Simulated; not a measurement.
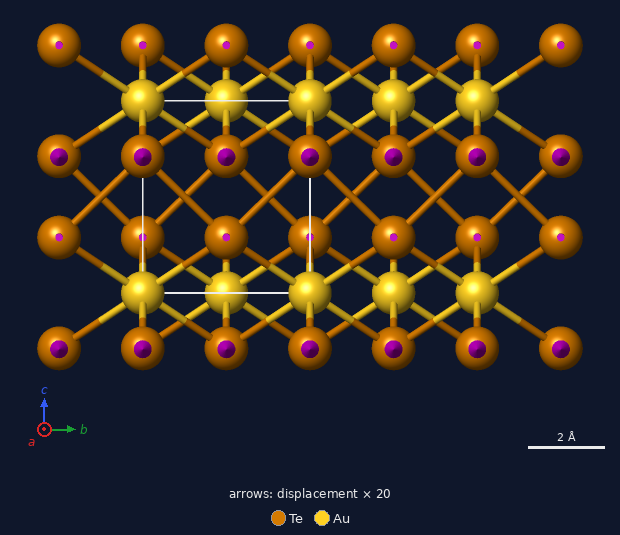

This is a relaxation of solid Te₂Au (set up in C2/m). The starting structure is drawn; purple arrows show the displacements (the part carried along by the change of the cell is left out), magnified 20 times.

A ball-and-stick model of the conventional cell (2 times the calculation's cell), repeated 1 × 2 × 1 with one cell outlined, seen along the a axis. Lengths and directions refer to the drawn axes.

Theory: DFT r2SCAN, scalar-relativistic, plane waves, PAW. Set-up: plane-wave cutoff 500 eV; k-point mesh 12 × 12 × 8; occupations gaussian; smearing width 0.1 eV; no spin polarisation; cell and atoms relaxed; force threshold 0.005 eV/Å; at most 80 steps.

Q: What did the optimiser do to the structure, and how much energy did it gain?

A: After 9 accepted moves (11 points after the start) the energy has fallen by 12.1 meV per atom. Largest force component: 0.12 eV/Å at the start, 0.00093 eV/Å at the end. Pressure: 0.10 GPa at the start and −0.01 GPa at the end. The line search rejected the trial step at point 7 of the run, counted from 0. At 1 point the geometry stayed and the basis and grid were re-selected for the new cell (energy shift of less than 0.05 meV per atom at most each time). The largest moves relative to the cell, 0.084 Å, are those of Te atoms. Au stays in place. The drawn cell changes as follows: a 7.195 → 7.254 Å (+0.8 %), b 4.415 → 4.201 Å (−4.8 %), c 5.070 → 5.186 Å (+2.3 %); the volume changes by −1.9 %. Among the contacts that change: Au–Te 2.672 → 2.776 Å, Au–Te 2.977 → 2.883 Å, Te–Te 3.200 → 3.212 Å. Bond angles that change, for instance: Te–Te–Te 87.2° → 81.7°, Te–Te–Au 86.7° → 91.4°, Te–Te–Au 164.9° → 167.6°. The space group stays C2/m (No. 12). The run took 35 min on 1 thread of Intel(R) Xeon(R) Processor @ 2.50GHz (Skylake/Cascade Lake), with other jobs on the host, peak memory 1.1 GiB.
